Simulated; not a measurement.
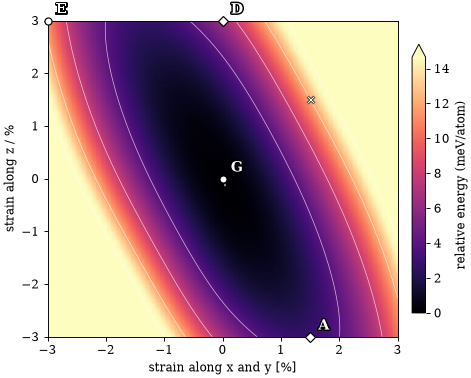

Si₂Ni (Fm-3m, No. 225; 3 atoms in the cell). The cell is strained homogeneously, by one strain along x and y and another along z, with fractional coordinates fixed (x, y and z along the cube axes). The first coordinate is: strain along x and y; the second: strain along z. The scan uses a 5 × 5 grid. At 1 point there is no value. Energies are in meV/atom, from the lowest grid point. The runs have no spin polarisation; a magnetic state may lie lower. Computed with DFT PBE, scalar-relativistic, plane waves, PAW. Settings: cutoff 420 eV, k-mesh 16×16×16, gaussian smearing 0.15 eV, no spin polarisation.

The picture shows a smooth colour map with a few white contour lines, crosses at grid points without a value, one colour for all values above the top of the scale, lettered points. Between grid points the surface is interpolated.

Q: Rank the lettered points by energy, lowest first.

A: G (0.0 meV/atom), A (2.9 meV/atom), D (6.6 meV/atom), E (11.3 meV/atom).
